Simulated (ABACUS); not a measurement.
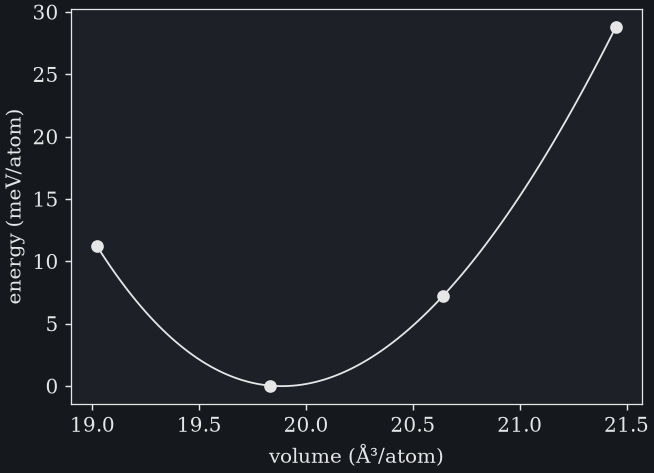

The plot gives the computed energy against volume.

How it was computed, with ABACUS 3.10.1: DFT in plane waves or numerical atomic orbitals with pseudopotentials, no spin polarisation; energies at scaled volumes of the given cell, shape and fractions fixed, counted from the fit's minimum, third-order Birch-Murnaghan fit. Level: r2SCAN.

Question: For which of these solids was it computed?
A. SrCl₂, Fm-3m (No. 225)
B. GaP, P6_3mc (No. 186)
C. CdS, P3m1 (No. 156)

Answer: B, GaP: energy from 0.04 meV/atom to 28.81 meV/atom, V0 19.89 Å³/atom, B0 87.4 GPa. The others give: CdS, energy from 0.02 meV/atom to 24.45 meV/atom, V0 44.83 Å³/atom, B0 32 GPa; SrCl₂, energy from 0.69 meV/atom to 16.02 meV/atom, V0 28.45 Å³/atom, B0 37.7 GPa.

For CdS, limits of the calculation: home made orbitals; the atomic fractions, and in a volume scan the shape, are frozen while scaling, which makes layered, chain and framework solids too stiff.

For GaP, limits of the calculation: the atomic fractions, and in a volume scan the shape, are frozen while scaling, which makes layered, chain and framework solids too stiff.

Cost: 15 timed runs behind this (r2SCAN equation of state; inputs of 2 to 4 atoms) took 13 s to 5.8 min of wall time each (median 18 s), on 4 MPI ranks of various Intel Xeon processors. Launch command: `OMP_NUM_THREADS=1 mpirun -np 4 abacus > log`. The hosts were shared with other jobs.
